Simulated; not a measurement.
# Sr3Zr2O7: what the fields show

Input

```
crystal:
  lattice:
    - [-2.0830709034, 2.0830709034, 10.5301936162]
    - [2.0830709034, -2.0830709034, 10.5301936162]
    - [2.0830709034, 2.0830709034, -10.5301936162]
  atoms:
    - { symbol: Sr, position: [0.5, 0.5, 0.0] }
    - { symbol: Sr, position: [0.686472839, 0.686472839, 0.0] }
    - { symbol: Sr, position: [0.313527161, 0.313527161, 0.0] }
    - { symbol: Zr, position: [0.8997646837, 0.8997646837, 0.0] }
    - { symbol: Zr, position: [0.1002353163, 0.1002353163, 0.0] }
    - { symbol: O, position: [0.4015280947, 0.9015280947, 0.5] }
    - { symbol: O, position: [0.5984719053, 0.0984719053, 0.5] }
    - { symbol: O, position: [0.9015280947, 0.4015280947, 0.5] }
    - { symbol: O, position: [0.0984719053, 0.5984719053, 0.5] }
    - { symbol: O, position: [0.80058559, 0.80058559, 0.0] }
    - { symbol: O, position: [0.19941441, 0.19941441, 0.0] }
    - { symbol: O, position: [0.0, 0.0, 0.0] }
kpoints:
  mp_grid: { grid: [8, 8, 8] }
hamiltonian:
  xc: pbesol
scf:
  occupations: { method: fermi_dirac, width: 0.02 }
relax:
  f_tol: 0.005
  cell: {}
output:
  write_density: true
  write_potential: true
  elf: true
  volumetric_format: npy
```

Below, planes, directions and counts refer to the conventional cell (a = 4.12 Å, b = 4.12 Å, c = 20.81 Å, α = 90.00°, β = 90.00°, γ = 90.00°).

The fields are those of the run's last geometry, not of the input's.

Space group I4/mmm; a structure from a database of computed crystals, not necessarily the ambient phase; started from the database structure prototype, which need not be the ambient phase.

All numbers below come from DFT, PBEsol, plane waves, PAW.

Core electrons are frozen (PAW), and the valence fields are smoothed inside the atomic spheres.

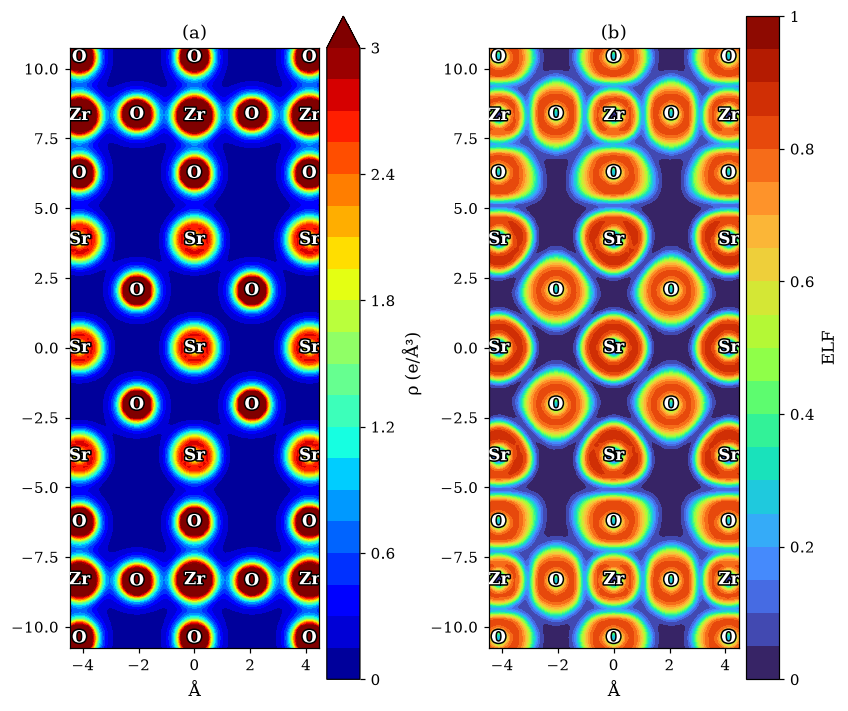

Figure 1. (a) valence charge density (pseudo); (b) electron localisation function on the (100) plane of the conventional cell.

**Interpret the plot.**

The plane passes through Sr, Zr and O nuclei. Zr–O (2.06 Å): ρ is about 0.74 e/Å³ halfway; the ELF peaks at about 0.85 in the valence shell of O, 0.6 Å from its nucleus, and drops to about 0.20 between the two atoms (no localised pair shows between them). Sr–O (2.37 Å): the density is about 0.35 e/Å³ at the midpoint; the ELF peaks at about 0.85 in the valence shell of O, 0.6 Å from its nucleus, and drops to about 0.10 between the two atoms; an ionic contact with no shared pair. Sr–O (2.75 Å): ρ is about 0.16 e/Å³ halfway; the ELF is about 0.05 at the midpoint: a closed-shell, largely ionic contact. Between the atoms the lowest density in this plane is 0.02 e/Å³. The features right at Sr and Zr lie inside the PAW spheres, where the map follows smoothed inner orbitals and isn't to be read closely.

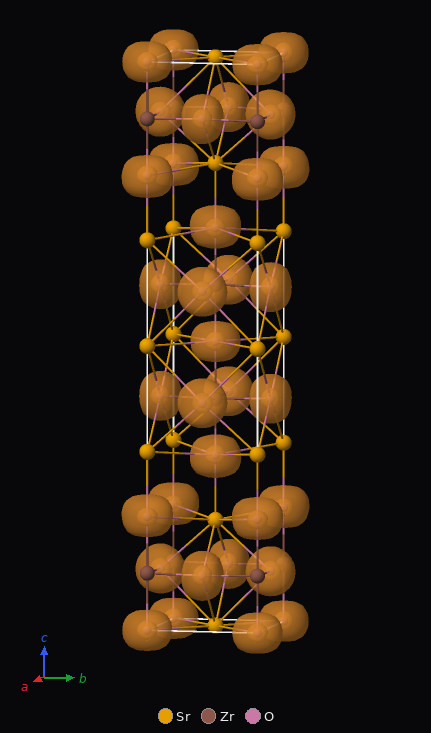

Figure 2. Isosurface of the ELF at 0.7 (orange), seen slightly off an axis. Only the valence region is drawn (cores and ρ < 0.01 e/Å³ removed). Sticks mark near contacts.

**Describe the localisation domains.**

The surface consists of 14 regions wrapped around O (the valence shell of each), counted in one cell of 24 atoms. Regions shared between cells count once.

**Does the calculation make it a metal, or give it a gap?**

It is gapped, with a Kohn–Sham gap of 3.2 eV on the k-point mesh (the band edges may lie off the mesh, which would make the gap smaller).

Run time: the PBEsol relaxation behind this (12 atoms in its input) took 25 s of wall time on one NVIDIA H100 GPU, with 2 threads of AMD EPYC 7R13 (Zen 3). The host was shared with other jobs. The program was a development build.
